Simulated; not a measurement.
# Si: single-point calculation

System: Si (P2₁/m, 16 atoms in the cell).
Method: DFT LDA, scalar-relativistic, plane waves, PAW, no spin polarisation.

The structure derives from a Materials Project entry. It belongs to a series of runs on one base structure; here: the crystal above the cut slid by 0.4 of the vector 1 a1 + 0 a2 (3.802 Å). Figures and captions count atoms from 1; the log counts them from 0 in places.

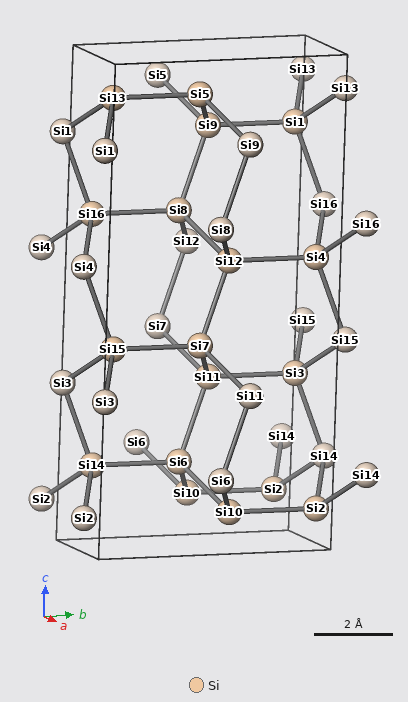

Figure 1. The input geometry (ball-and-stick view of the cell of the calculation, seen slightly off an axis; neighbours outside the cell are drawn fainter; atoms are numbered from 1 in the order of the input). An atom can appear more than once, as a periodic image. Near neighbours in the periodic cell (some may lie outside the picture): Si has 4 Si at 2.33 to 2.35 Å; Si has 3 Si at 2.33 to 2.35 Å.

Results in brief:

```csv
quantity,value
outcome,converged
space group (tolerance 0.01 Å),P2₁/m (11)
electrons treated,64
free energy,−9736.1424 eV
Fermi energy,6.244 eV
gap on the k-point mesh,none (metallic)
pressure,−1.30 GPa
largest force (length of the vector),0.876 eV/Å
hardware,"2 threads of Intel Xeon (Granite Rapids), 32 GiB of memory available, shared host"
wall time,13 s (CPU time 26 s)
peak memory,0.87 GiB
```

Input:
```yaml
crystal:
  lattice:
    - [1.9009877425, -3.2926073546, 0.0]
    - [0.0, 0.0, -6.2891201841]
    - [12.1663215521, 5.2681717674, 0.0]
  atoms:
    - { symbol: Si, position: [0.1666666667, 0.9369667082, 0.8333333333] }
    - { symbol: Si, position: [-0.0333333333, 0.9369667082, 0.0833333333] }
    - { symbol: Si, position: [0.3666666667, 0.9369667082, 0.3333333333] }
    - { symbol: Si, position: [-0.2333333333, 0.9369667082, 0.5833333333] }
    - { symbol: Si, position: [0.6333333333, 0.4369667082, 0.9166666667] }
    - { symbol: Si, position: [0.4333333333, 0.4369667082, 0.1666666667] }
    - { symbol: Si, position: [-0.1666666667, 0.4369667082, 0.4166666667] }
    - { symbol: Si, position: [0.2333333333, 0.4369667082, 0.6666666667] }
    - { symbol: Si, position: [0.1666666667, 0.5630332918, 0.8333333333] }
    - { symbol: Si, position: [-0.0333333333, 0.5630332918, 0.0833333333] }
    - { symbol: Si, position: [0.3666666667, 0.5630332918, 0.3333333333] }
    - { symbol: Si, position: [-0.2333333333, 0.5630332918, 0.5833333333] }
    - { symbol: Si, position: [0.6333333333, 0.0630332918, 0.9166666667] }
    - { symbol: Si, position: [0.4333333333, 0.0630332918, 0.1666666667] }
    - { symbol: Si, position: [-0.1666666667, 0.0630332918, 0.4166666667] }
    - { symbol: Si, position: [0.2333333333, 0.0630332918, 0.6666666667] }
basis:
  ecutwfc: 420
kpoints:
  mp_grid: { grid: [9, 5, 3] }
hamiltonian:
  xc: lda
scf:
  occupations: { method: gaussian, width: 0.03 }
output:
  forces: true
  stress: true
  eigenvalues: true
  write_density: true
  write_potential: true
  elf: true
  volumetric_format: npy
```

Launched with:
```bash
dft run input.yaml --threads 2 --pin off --max-ram 5120MiB --backend cpu --events-out ev --progress --plain --runs-dir out
```

Log:
```
Engine: dft, x86_64-unknown-linux-gnu
Pseudopotentials: kind: paw
Pseudopotential: Si, paw, valence charge 4, recommended cutoff 420 eV (normal), Si.paw
Functional definition: SPW92
  exchange = slater_x
  correlation = pw_c
Crystal: 16 atoms, lattice volume = 314.919 Å³
Basis set: ecut = 420 eV, 6193 PW (Γ)
Bands: 48, of which v1, the nominal top of the filled ones, is band 32 counted from 1 (31 counted from 0)
Symmetry: 4 space group operations
Space group: P21/m (ITA 11), of the structure as read, at distance tolerance 6.8e-5 Å
k-points: 42 of 135
Non-local potential: Si, projectors of the file, l = 0: 2, l = 1: 2, l = 2: 2
PAW form: soft (Blöchl's): semilocal exchange-correlation on the pseudo side does not see the compensation charge
PAW frozen core: Si, regenerated for the run's functional, and the local potential with it (the file was generated under x = pbe(κ = 0.804, μ = 0.2195149727645171), c = pbe(β = 0.06672455060314922))
PAW one-centre angular grid: Si, 110 points (default); XC on 64 Gauss nodes
Initial density: superposition of atomic densities (neutral atoms: chi_scale 0, normalization atom), corrected by the library's trained network
Initial wavefunctions: pseudopotential atomic-orbital guess
Functional: x = slater, c = lda
SCF iter   1: F=—  HF=-9736.153375 eV  |F-HF|=—  |Δ(HF+E_count)|=         —  Δρ=4.28e-3  dr2=4.90e-2  ethr=1.77e-3  ⟨swp⟩=6.9  Hψ=10037  notcnv=0  defer=84
preconditioner: auto → Kerker (q_TF=auto, 2.092 Å⁻¹)  [metal: Δε(μ)=0.010 eV  Ē_g=7.695 eV  σ=0.030 eV  W_gap=0.19  n_scr=56 (ndim 8)  ℏωp=16.7 eV  f_vac=0.000  D(μ)=4.45/eV (n_scr^D=16)]
SCF iter   2: F=—  HF=-9736.146388 eV  |F-HF|=—  |Δ(HF+E_count)|=   6.99e-3  Δρ=2.47e-3  dr2=1.69e-2  ethr=7.65e-5  ⟨swp⟩=1.6  Hψ=2426  notcnv=0  defer=302
SCF iter   3: F=—  HF=-9736.142560 eV  |F-HF|=—  |Δ(HF+E_count)|=   3.83e-3  Δρ=2.31e-4  dr2=4.31e-4  ethr=2.64e-5  ⟨swp⟩=2.3  Hψ=2708  notcnv=0  defer=302
SCF iter   4: F=—  HF=-9736.142531 eV  |F-HF|=—  |Δ(HF+E_count)|=   2.89e-5  Δρ=6.23e-5  dr2=1.02e-4  ethr=6.74e-7  ⟨swp⟩=2.1  Hψ=2331  notcnv=0  defer=302
SCF iter   5: F=—  HF=-9736.142524 eV  |F-HF|=—  |Δ(HF+E_count)|=   6.97e-6  Δρ=2.18e-5  dr2=2.07e-5  ethr=1.59e-7  ⟨swp⟩=1.2  Hψ=1601  notcnv=0  defer=302
SCF iter   6: F=—  HF=-9736.142432 eV  |F-HF|=—  |Δ(HF+E_count)|=   9.24e-5  Δρ=7.92e-6  dr2=1.25e-6  ethr=3.23e-8  ⟨swp⟩=2.0  Hψ=1809  notcnv=0  defer=302
SCF iter   7: F=-9736.142431 eV  HF=-9736.142431 eV  |F-HF|=4.00e-8  |Δ(HF+E_count)|=   1.35e-7  Δρ=2.40e-6  dr2=6.17e-8  ethr=1.56e-10  ⟨swp⟩=16.3  Hψ=16718  notcnv=0
SCF 1 converged in 7 iterations: F = -9736.142431 eV  dr2 = 6.17e-8
  greatest PAW one-centre occupation: 0.648 electrons in one spin orbital (limit 2), on the Si atom at site 13 (counted from 0), in its partial waves of l = 0
```

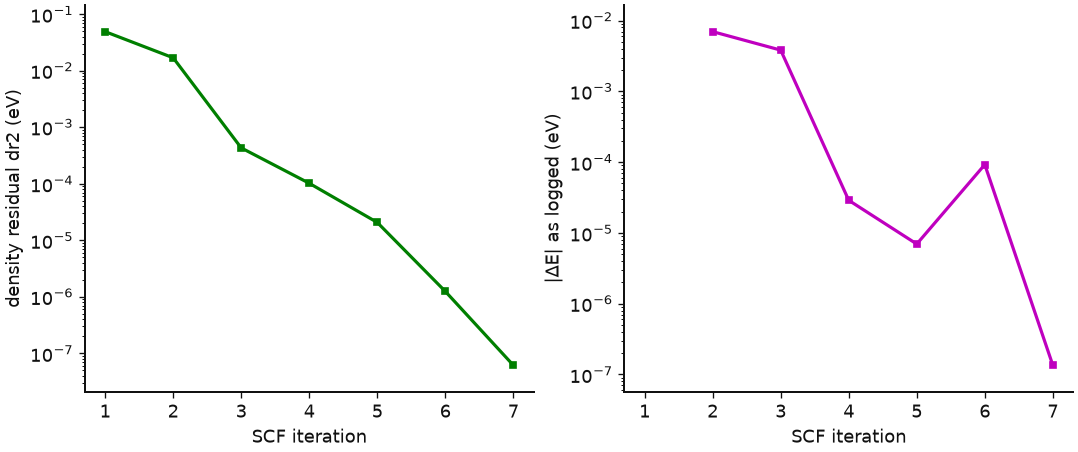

Figure 2. Convergence of the self-consistent field: density residual dr2 and size of the energy change against the SCF iteration. The residual falls at every step.

```
SCF converged after 7 iterations
Free energy (F): -9736.142431 eV
Harris-Foulkes:  -9736.142431 eV  (|F-HF|=4.00e-8)
Internal energy: -9736.140376 eV  (E = F + TS)
E sigma→0 (E₀):  -9736.141403 eV
Entropy (-TS):   -0.002056 eV (-0.128 meV/atom)
Fermi energy:    6.244170 eV
--- Per-component energies (eV) ---
  E_band       = 73.759327
  E_kinetic    = 646.721355
  E_local      = -429.590348  (includes V_loc(G=0)·N_el)
  E_nonlocal   = 432.373025
  E_hartree    = 111.763086
  E_xc         = -876.930110
  E_vxc        = -754.009977  (∫ρ·V_xc dr)
  E_paw        = -7777.439736  (= ΣΔE_a)
  E_vpaw       = -45.260127  (= ΣTr[D̂ρ^β])
  E_aug_tail   = 0.000090  (compensation charges beyond the density's cutoff)
  E_ewald      = -1844.387030
  E_core_change = 1.349292  (= ΣΔE_core)
  E_smearing   = -0.002056  (= −TS)
  E_closure    = 0.000000  (closes the sum)
  Σ components = -9736.142431   (vs F -9736.142431, Δ=0.00e0)
--- Forces (eV/Å), atoms counted from 1 ---
  atom   1  Si    -0.00636704     0.03515813     0.06206644
  atom   2  Si    -0.81900823     0.29078756     0.10668480
  atom   3  Si     0.04025360     0.14437697     0.09097807
  atom   4  Si     0.00159232     0.02799263     0.07576902
  atom   5  Si     0.81900823    -0.29078756     0.10668480
  atom   6  Si     0.00636704    -0.03515813     0.06206644
  atom   7  Si    -0.00159232    -0.02799263     0.07576902
  atom   8  Si    -0.04025360    -0.14437697     0.09097807
  atom   9  Si    -0.00636704     0.03515813    -0.06206644
  atom  10  Si    -0.81900823     0.29078756    -0.10668480
  atom  11  Si     0.04025360     0.14437697    -0.09097807
  atom  12  Si     0.00159232     0.02799263    -0.07576902
  atom  13  Si     0.81900823    -0.29078756    -0.10668480
  atom  14  Si     0.00636704    -0.03515813    -0.06206644
  atom  15  Si    -0.00159232    -0.02799263    -0.07576902
  atom  16  Si    -0.04025360    -0.14437697    -0.09097807
  max |Σ_I F_I| component: 1.87e-16 eV/Å
--- Stress (GPa, compression-positive) ---
       -2.595049       2.093624      -0.000000
        2.093624       0.589652       0.000000
       -0.000000       0.000000      -1.887426
  P = ⅓ Tr σ = -1.2976 GPa (-12.976 kbar)
--- Band table (eV; the first three rows and the last of 42) ---
  k-point 0: bands = ["-5.8524", "-5.1562", "-5.0931", "-3.6590", "-3.5105", "-2.8124", "-2.7235", "-1.9115", "-1.2448", "-0.9142", "-0.6817", "-0.5648", "0.6336", "1.7070", "1.9349", "2.2122", "3.2367", "3.4192", "3.5286", "3.5403", "3.7255", "4.4507", "4.5925", "4.9882", "5.1598", "5.1711", "5.1747", "5.2765", "6.0132", "6.0398", "6.1650", "6.5068", "6.9522", "6.9869", "7.4340", "7.8817", "8.3100", "8.4370", "8.8533", "8.9084", "8.9863", "9.1097", "9.2282", "9.4693", "9.5385", "9.5483", "9.6383", "9.6663"]
  k-point 1: bands = ["-5.7705", "-5.5240", "-4.5951", "-3.9986", "-3.4284", "-3.1749", "-2.2251", "-1.6024", "-1.5242", "-0.8981", "-0.8360", "-0.6924", "1.1227", "1.4841", "1.5630", "2.2334", "3.1409", "3.4122", "3.7180", "3.7976", "4.1295", "4.3886", "4.5771", "4.7636", "4.8292", "5.0562", "5.3899", "5.5852", "5.7317", "5.9541", "6.2786", "6.4073", "6.6370", "7.0961", "7.5393", "7.8029", "8.4043", "8.4919", "8.7045", "8.9151", "9.0509", "9.1916", "9.2418", "9.4562", "9.5488", "9.5492", "9.5768", "9.6794"]
  k-point 2: bands = ["-5.7211", "-5.0263", "-4.9634", "-3.9662", "-3.5387", "-3.2802", "-3.2083", "-2.1064", "-1.2678", "-0.2260", "-0.0665", "0.0637", "0.2537", "2.1632", "2.2503", "2.4109", "2.7687", "3.2003", "3.6288", "3.6483", "3.9095", "4.5596", "4.6961", "4.8066", "4.9156", "4.9260", "5.0458", "5.1913", "5.4087", "5.7907", "5.9283", "6.5920", "6.7208", "7.0625", "7.3756", "7.7448", "7.9654", "8.2870", "8.4796", "8.7765", "8.8526", "9.0466", "9.0680", "9.1913", "9.3592", "9.6165", "9.7984", "10.0204"]
  k-point 41: bands = ["-3.5882", "-3.5491", "-3.1004", "-3.0030", "-2.9479", "-2.6207", "-2.4174", "-2.2261", "-1.2287", "-1.0427", "-0.9212", "-0.7838", "-0.4647", "-0.3641", "-0.1321", "0.4891", "2.4163", "2.4868", "2.6911", "2.9627", "3.1047", "3.2684", "3.2838", "3.3768", "3.7637", "4.0041", "4.1031", "4.3519", "4.4265", "4.5264", "5.2931", "5.4909", "6.3963", "6.6142", "7.3462", "7.6393", "7.7113", "8.0571", "8.1719", "8.2174", "8.5618", "8.5931", "8.7334", "8.8042", "8.9978", "9.4965", "9.9904", "10.0720"]
```

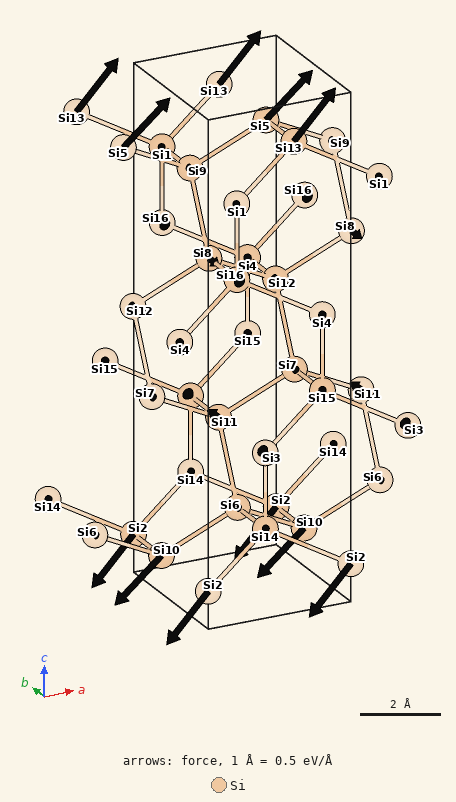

Figure 3. Forces on the atoms as black arrows (ball-and-stick view of the cell of the calculation, seen slightly off an axis; neighbours outside the cell are drawn fainter; atoms are numbered from 1 in the order of the input). The largest act on Si2, Si5, Si10, Si13 (0.88 eV/Å). The geometry is not a stationary point of this energy.

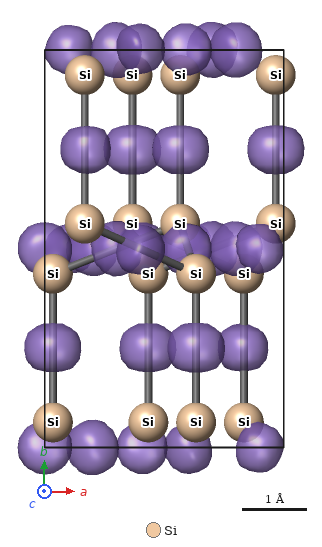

Figure 4. Isosurface of the electron localisation function at 0.9 (purple), seen along the c axis. Only the valence region is drawn (cores and ρ < 0.01 e/Å³ removed). Sticks mark near contacts. The outline is the cell set on symmetry axes. Along the contacts the grid gives the following. Si–Si (2.33 Å): the ELF peaks at about 0.95 between the atoms, which marks a covalent bond. The plotted fields are those of the smooth pseudo-waves, so they aren't physical inside the PAW spheres.

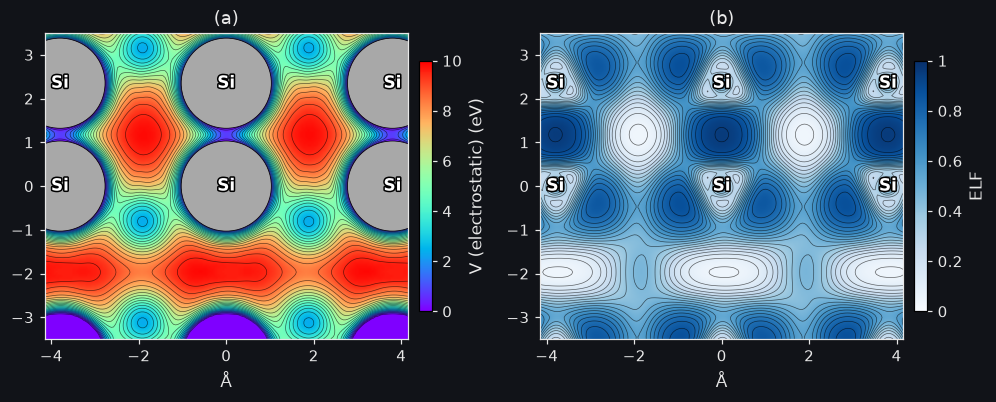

Figure 5. (a) electrostatic potential (local pseudopotential plus Hartree) felt by an electron; (b) electron localisation function on the (001) plane of the conventional cell. Grey discs, where drawn, cover atomic cores. Outside the cores the potential energy rises away from the atoms and is highest about 2.1 Å from the nearest atoms; outside the discs it spans about 10 eV, and its zero is arbitrary.
